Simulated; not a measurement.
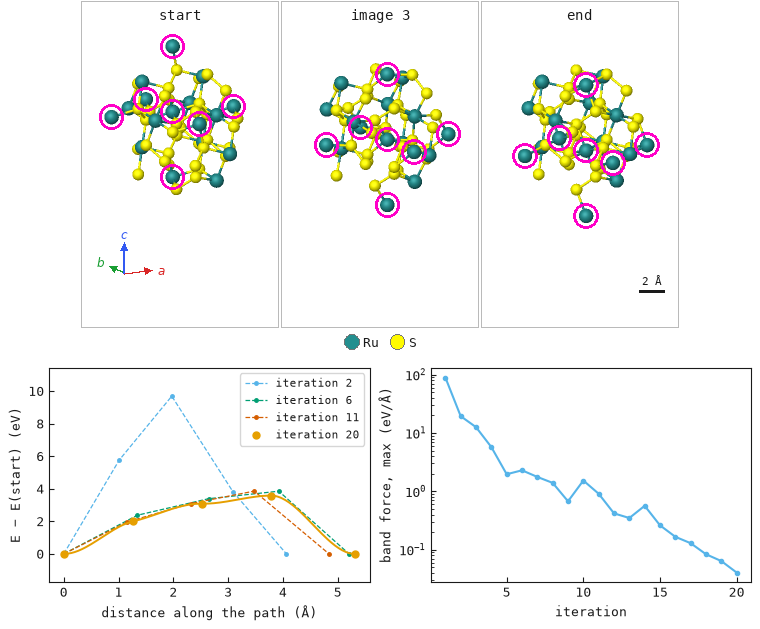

A search for the minimum-energy path of a defect cell of composition Ru3S8 with a Ru vacancy (11 atoms in the cell) by the nudged elastic band. Images are numbered from 0 (start) to 4 (end). The plot follows the band through its iterations. The picture is a ball-and-stick view of the atoms within 5.6 Å of the middle of the path, seen slightly off an axis. The moving atom is ringed, with any periodic copies. Bonds to atoms that aren't drawn are left out.

Theory: DFT, PAW plane waves, PBE. Set-up: plane-wave cutoff 420 eV; k-point mesh 3 × 3 × 3; Gaussian smearing 0.1 eV; 3 movable images; climbing image; force threshold 0.05 eV/Å; iteration limit 40.

Q: Did the band converge, and can the barrier be trusted?

A: The run is converged, with reservations. The band converged in 20 iterations. The largest component of the band force went from 89 to 0.041 eV/Å. The climbing image converged on the top of the path. Its curvatures weren't checked. The first iteration put the highest image at 35.32 eV. The barrier is about 3.58 eV in both directions, with image 3 at the top; the ends have the same energy.

Limits of the set-up: the k-point mesh may be coarse for a cell with partly filled bands; the periodic images lie only 5.5 Å apart, so the values are limited by the cell's size.

Cost: 4.3 min on 4 threads of Arm Neoverse V2 (shared host), peak memory 0.89 GiB.
